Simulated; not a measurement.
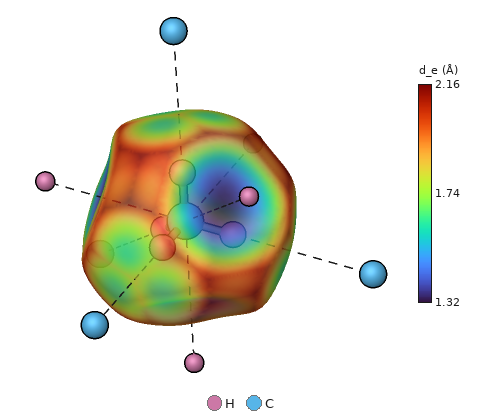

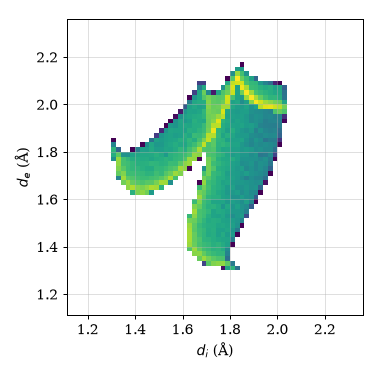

Hirshfeld surface computed for the CH4 molecule in H₄C in space group I-43m, coloured by d_e. Dashed lines lead to the closest neighbours outside. The second picture is its fingerprint plot, coloured by area on a logarithmic scale (dark little, yellow much).

The surface is where the fragment's share of the procrystal density (the sum of the densities of spherically averaged neutral Hartree-Fock atoms) equals one half. d_i and d_e are the distances from the surface to the nearest nucleus inside and outside. Van der Waals radii (Alvarez): H 1.20 Å, C 1.77 Å. X–H bonds are as in the structure, not normalised.

The cell is taken from the input geometry of an electronic-structure calculation (not necessarily at equilibrium).

Space group I-43m (No. 217). a = 4.958 Å, b = 4.958 Å, c = 4.958 Å, α = 90.00°, β = 90.00°, γ = 90.00°
```tsv
atom	site	symmetry	x	y	z
H	8c	.3m	0.3732	0.3732	0.6268
C	2a	-43m	0.0000	0.0000	0.0000
```

Which contact with the surroundings is the closest relative to the atoms' sizes?

Answer. H···C at 3.20 Å, 108 % of the sum of the van der Waals radii.

How is the surface shared among contacts (both directions of a pair summed)?

Answer. H···H 100 %.

Give the size and shape of the surface.

Answer. It encloses about 57 Å³, has an area of about 75 Å² and a globularity of 0.95 (1 for a sphere).

Where does the fingerprint reach closest to the origin?

Answer. The smallest d_i + d_e is about 3.0 Å, which belongs to the shortest contact, H···H at 3.02 Å; d_e runs from 1.32 to 2.16 Å.

The PBE+D3(BJ) single point behind this (5 atoms in its input) took 1 s of wall time on one thread (processor not recorded). Command: `dft run input.yaml --threads 1 --pin off --max-ram 1228MiB --backend cpu --events-out ev --progress --plain --runs-dir out`. The program was a development build.
